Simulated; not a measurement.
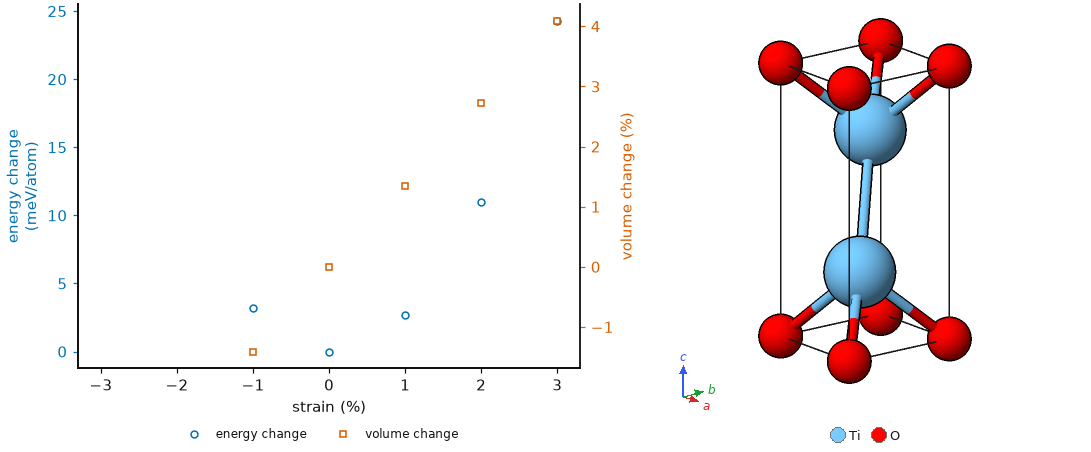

The picture above shows the energy change and volume change against strain for Ti₂O, space group P-3m1 (No. 164). The cell is drawn beside the plot.

Starting cell:
```
CELL_PARAMETERS angstrom
2.95143 0.00000 0.00000
-1.47572 2.55602 0.00000
0.00000 0.00000 4.81400
ATOMIC_POSITIONS crystal
Ti 0.66667 0.33333 0.26889
Ti 0.33333 0.66667 0.73111
O 0.00000 0.00000 0.00000
```

How it was computed, with an electronic-structure code: energy, stress and cell of a relaxed crystal along a series of strains, atoms and what the cell freedom names relaxed within the symmetry; plane waves with PAW datasets, Γ-centred k mesh; energies extrapolated to zero smearing. Level: r2SCAN, no spin polarisation.

wave cutoff 500 eV; k mesh 24×24×12; occupations Gaussian; smearing width 0.1 eV; strain kind biaxial in the ab plane; cell freedom length and tilt of c free.

The points at strain −3 % and −2 % are left out of the plot. What values does the calculation give there?

```tsv
strain (%)	energy change (meV/atom)	volume change (%)
-3	28.82	-4.12
-2	12.67	-2.76
```

Note: given cell holds a small stress on this mesh; no spin polarisation, a magnetic state may lie lower.

Wall-clock times with 3 atoms in the input: r2SCAN single point, 30 s on one thread of Intel Xeon Platinum 8488C (Sapphire Rapids); r2SCAN cell relaxation (6 runs), 1.8 to 3.3 min each on one thread of virtual AMD Turin (Zen 5). The times give a sense of scale, and aren't a controlled comparison. The hosts were shared with other jobs. The program was a development build.
